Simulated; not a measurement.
# Calculations on SnO

**1. Relaxation**

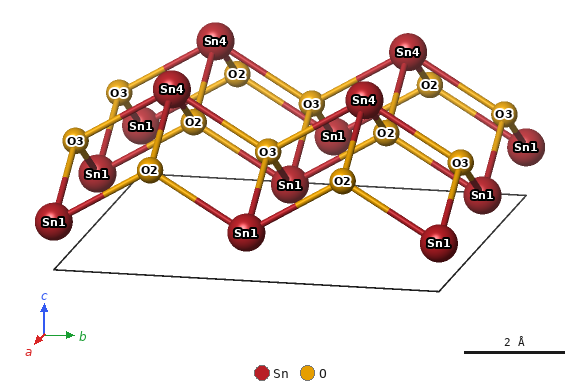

A slab of composition SnO, before the relaxation. A ball-and-stick model of the 2 × 2 repeat of the cell, outlined in the plane, without the vacuum, seen slightly off an axis.

Case: biaxial strain +0.040, atoms relaxed.

Method: DFT PBE+D3(BJ), scalar-relativistic, plane waves, PAW.

Input file:
```yaml
crystal:
  lattice:
    - [3.97347694, 5.6073e-06, 0.0]
    - [-5.437e-06, 3.97347694, 0.0]
    - [0.0, 0.0, 30.6344298968]
  atoms:
    - { symbol: Sn, position: [0.9998505288, 0.9998505288, 0.4614165615] }
    - { symbol: O, position: [0.9998515282, 0.499851077, 0.5000006575] }
    - { symbol: O, position: [0.499851077, 0.9998515282, 0.5000006575] }
    - { symbol: Sn, position: [0.4998494254, 0.4998494254, 0.5385847816] }
  periodic: [true, true, false]
basis:
  ecutwfc: 420
kpoints:
  mp_grid: { grid: [6, 6, 1] }
  band_path:
    path:
      - [0, 0, 0]
      - [0.5, 0, 0]
      - [0.5, 0.5, 0]
      - [0, 0.5, 0]
      - [0, 0, 0]
      - [0.5, 0.5, 0]
    npoints: 8
hamiltonian:
  xc: pbe
  dispersion: d3bj
scf:
  occupations: { method: gaussian, width: 0.02 }
output:
  forces: true
  stress: true
  eigenvalues: true
relax:
  adjacent_minimum: "off"
  f_tol: 0.01
  max_steps: 40
```

Command:
```bash
dft run input.yaml --threads 2 --pin off --max-ram 5120MiB --backend cpu --events-out ev --progress --plain --runs-dir out
```

Where does the relaxation end?

Answer. Over 2 accepted moves (3 points after the start) the energy falls by 40.1 meV per cell of the calculation. The largest force component goes from 0.77 to 0.00019 eV/Å. The line search rejected the trial step at point 1 of the run, counted from 0. The largest moves relative to the structure's centre, 0.052 Å, are those of Sn1 and Sn4. Sn4 goes along the normal (−c). O stays in place. The cell stays as it was. Near-neighbour distances that change, for instance: O2–Sn4 2.312 → 2.286 Å. Among the angles between lasting bonds that change: O2–Sn4–O2 118.5° → 120.7°, Sn1–O3–Sn1 118.5° → 120.7°. The run took 14 s on 2 threads of Intel(R) Xeon(R) 6975P-C (Granite Rapids), with other jobs on the host, peak memory 0.69 GiB.

The end point in the same view:

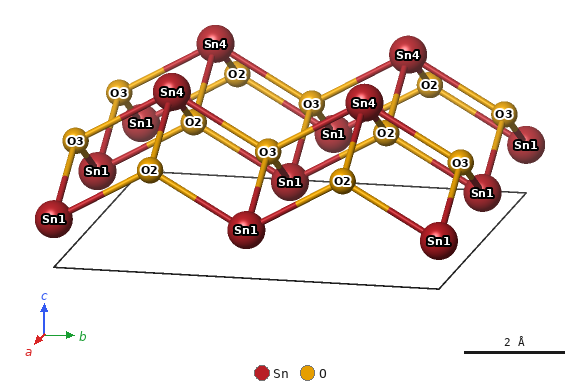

**2. Relaxation**

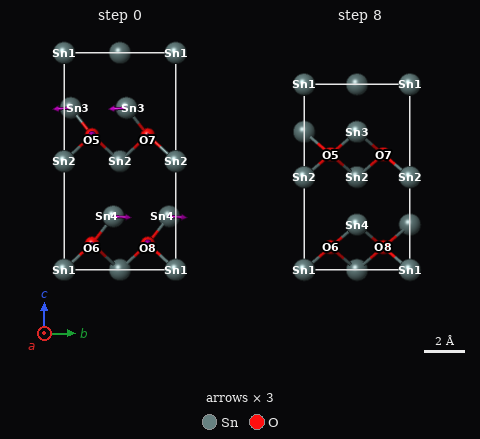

The structure of solid SnO (set up in Cmc2_1) (coarse preliminary run) before (left) and after (right) a relaxation, at one scale. The purple arrows give the displacements (the part carried along by the change of the cell is left out), 3 times their true length.

The picture is a ball-and-stick view of the conventional cell (2 times the calculation's cell), seen along the a axis. Lengths and directions refer to the drawn axes.

These are results of an electronic-structure code, DFT PBE+D3(BJ), scalar-relativistic, plane waves, PAW, not measurements.

Input
```yaml
crystal:
  lattice:
    - [2.5, -2.86, 0.0]
    - [2.5, 2.86, 0.0]
    - [0.0, 0.0, 11.12]
  atoms:
    - { symbol: Sn, position: [0.0, 0.0, 0.0] }
    - { symbol: Sn, position: [0.0, 0.0, 0.5] }
    - { symbol: Sn, position: [0.559, 0.441, 0.254] }
    - { symbol: Sn, position: [0.441, 0.559, 0.754] }
    - { symbol: O, position: [0.93, 0.43, 0.38] }
    - { symbol: O, position: [0.07, 0.57, 0.88] }
    - { symbol: O, position: [0.57, 0.07, 0.38] }
    - { symbol: O, position: [0.43, 0.93, 0.88] }
basis:
  ecutwfc: 420
kpoints:
  mp_grid: { grid: [6, 6, 2] }
hamiltonian:
  xc: pbe
  dispersion: d3bj
scf:
  occupations: { method: gaussian, width: 0.1 }
output:
  forces: true
  stress: true
  eigenvalues: true
relax:
  adjacent_minimum: "off"
  f_tol: 0.05
  max_steps: 80
  cell: { stress_tol: 0.5 }
```

Command:
```bash
dft run input.yaml --threads 2 --pin off --max-ram 5120MiB --backend cpu --events-out ev --progress --plain --runs-dir out
```

What changed between the two?

The energy falls by 7.749 eV per cell of the calculation in 6 accepted moves (8 points after the start). Largest force component: 8.7 eV/Å at the start, 0.0018 eV/Å at the end. The pressure goes from 8.48 to 0.01 GPa. The SCF was repeated twice at an unchanged geometry on a basis and grid sized afresh for the cell, which shifted the energy by 6.0 meV per cell of the calculation at most. The largest moves relative to the cell, 0.38 Å, are those of O5, O6, O7 and O8. O8 goes along +a. Largest moves by element: O 0.38 Å, Sn 0.32 Å. The volume changes by −12.2 %, with a 5.000 → 5.418 Å (+8.4 %), b 5.720 → 5.419 Å (−5.3 %), c 11.120 → 9.509 Å (−14.5 %). Some distances before and after: O5–O7 1.800 → 2.709 Å, Sn3–O5 2.765 → 2.240 Å, Sn1–O6 2.527 → 2.241 Å, Sn3–O5 (another image) 1.992 → 2.241 Å. New near contacts form: Sn3–O5 (2.77 → 2.24 Å), Sn3–O7 (2.77 → 2.24 Å), Sn4–O6 (2.77 → 2.24 Å), Sn4–O8 (2.77 → 2.24 Å). Bond angles that change, for instance: Sn1–O6–Sn4 127.7° → 105.6°, Sn1–O6–Sn1 108.3° → 117.5°, O5–Sn2–O5 108.3° → 117.5°. The space group (tolerance 0.01 Å) goes from Cmc2_1 (No. 36) to P4/nmm (No. 129).

**3. A change**

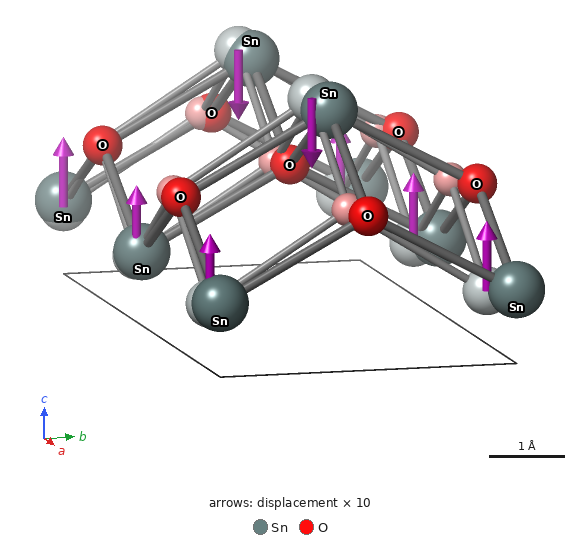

A slab of composition SnO (cut from the Cmce phase), drawn pale, and a changed version of it, drawn solid. The purple arrows show how the atoms are displaced (without the part that the change of the cell carries along), magnified 10 times. The picture is a ball-and-stick view of the 2 × 1 repeat of the cell, outlined in the plane, without the vacuum, seen slightly off an axis.

All numbers below come from an electronic-structure code, DFT PBE+D3(BJ), scalar-relativistic, plane waves, PAW. Set-up: plane-wave cutoff 420 eV; k-point mesh 6 × 6 × 1; occupations gaussian; smearing width 0.02 eV; no spin polarisation.

### Describe the change and its computed effect.

The sheet is strained in its plane (biaxially) by +7.0 %. The atoms are relaxed. It costs 68.9 meV per atom. In the plane the drawn cell goes a 7.641 → 8.176 Å (+7.0 %), b 3.821 → 4.088 Å (+7.0 %). The largest moves relative to the cell and the layer's centre, 0.095 Å, are those of Sn atoms. O stays in place. Near-neighbour distances before and after: O–Sn 2.246 → 2.315 Å. The space group stays P4/nmm (No. 129).

**4. Series**

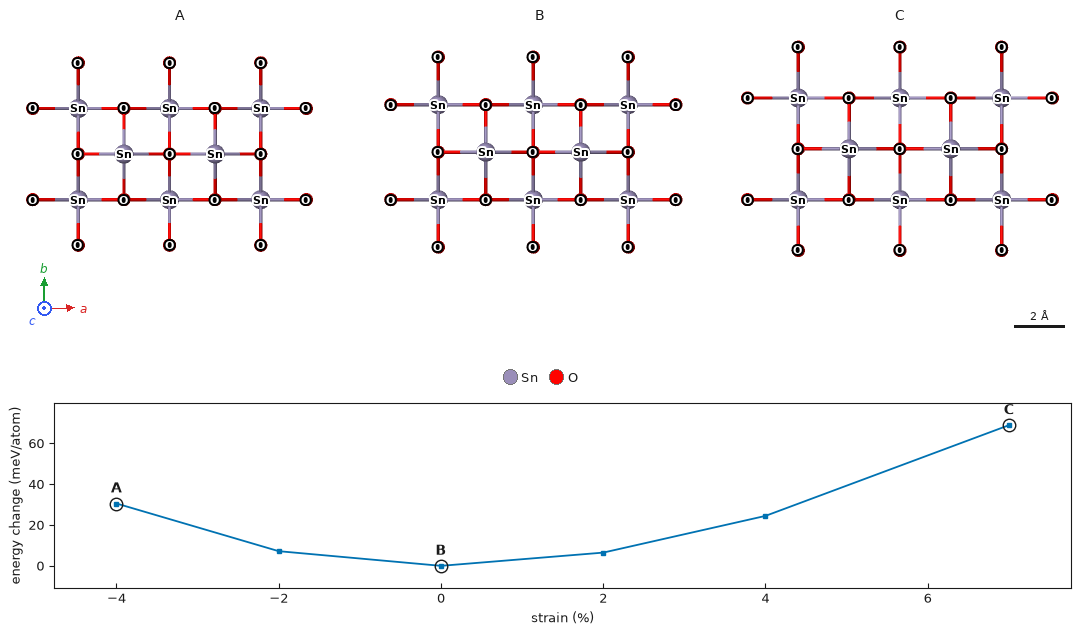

Members of a series of calculations on a slab of composition SnO (cut from the Cmce phase), marked on the first curve. The picture is a ball-and-stick view of the 2 × 1 repeat of the cell, outlined in the plane, without the vacuum, seen along the c axis.

Method: DFT PBE+D3(BJ), scalar-relativistic, plane waves, PAW. Settings: plane-wave cutoff 420 eV; k-point mesh 6 × 6 × 1; occupations gaussian; smearing width 0.02 eV; no spin polarisation.

> Which kind of strain is it, and how does the structure respond?

A sheet under strain in its plane, biaxially. A (strain −4.0 %): energy change 30.5 meV/atom. B (strain 0.0 %): energy change 0.0 meV/atom. C (strain 7.0 %): energy change 68.9 meV/atom. The rest compares A with C. In the plane the drawn cell goes a 7.336 → 8.176 Å (+11.5 %), b 3.668 → 4.088 Å (+11.5 %). Among the bonded contacts that change: O–Sn 2.208 → 2.315 Å.
